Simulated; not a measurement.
System: a slab cut from VP (slab content V₄P₄), space group P6_3/mmc (No. 194).

Structure:
```xyz
4
Lattice="3.1374 0.0000 0.0000 -1.5687 2.7170 0.0000 0.0000 0.0000 6.2641" Properties=species:S:1:pos:R:3 pbc="T T T"
V     0.0000    0.0000    0.0000
V     0.0000    0.0000    3.1320
P     0.0000    1.8114    1.5660
P     1.5687    0.9057    4.6981
```

Computed with an electronic-structure code: spacing and rumpling of the atomic planes of a slab cut from the relaxed bulk cell along the Miller plane (conventional indices), bottom to top, after all atoms relax, plane waves with PAW datasets, Γ-centred k mesh. Level: PBE, no spin polarisation.

- space group in which the indices count: 194
- Miller index h: 0
- Miller index k: 0
- Miller index l: 1
- top plane: V
- bottom plane: P
- planes: 8
- surface cell: (1, 1)
- slab thickness as cut: 10.96 Å
- vacuum: 15 Å
- surface area: 8.524 Å²
- surface a: 3.137 Å
- surface b: 3.137 Å
- surface angle: 120 °
- slab atoms: 8
- wave cutoff: 420 eV
- k mesh: 12×12×1
- occupations: Gaussian
- smearing width: 0.1 eV
- boundary: dipole corrected

Describe the result: the spacing change of each pair of planes. The cases: 1–2; 2–3; 3–4; 4–5; 5–6; 6–7; 7–8.

The least value, −0.138 Å, is that of 7–8, and the largest, 0.054 Å, that of 6–7.

| pair of planes | spacing change (Å) | spacing to next (Å) | content of the two planes |
| --- | --- | --- | --- |
| 1–2 | −0.058 | 1.508 | P and V |
| 2–3 | 0.043 | 1.609 | V and P |
| 3–4 | −0.001 | 1.565 | P and V |
| 4–5 | 0.007 | 1.573 | V and P |
| 5–6 | −0.014 | 1.552 | P and V |
| 6–7 | 0.054 | 1.620 | V and P |
| 7–8 | −0.138 | 1.428 | P and V |

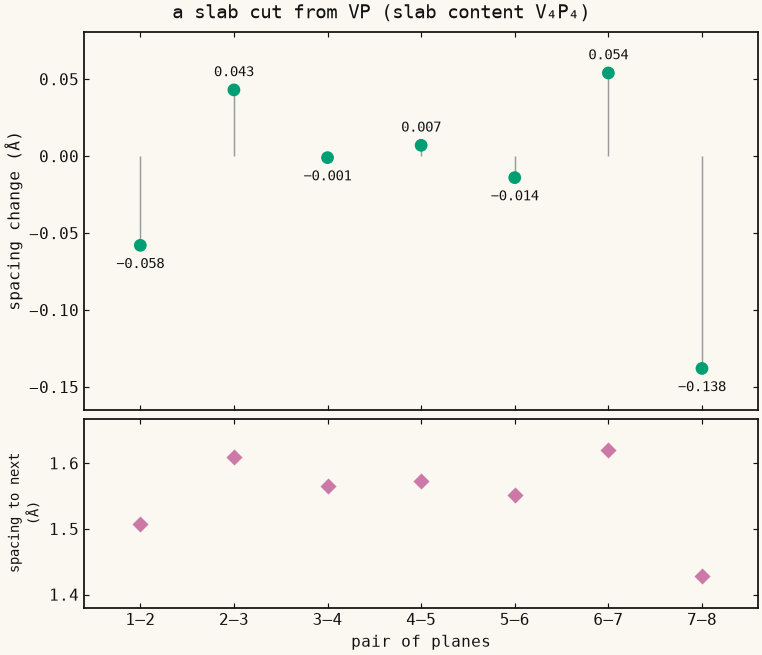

Wall times: PBE single point (2 runs, 4 to 8 atoms), 4.1 to 16 s each; PBE cell relaxation (4 atoms), 30 s; PBE relaxation (8 atoms), 70 s. They ran on one thread (processor not recorded). The times give a sense of scale, and aren't a controlled comparison. The program was a development build.
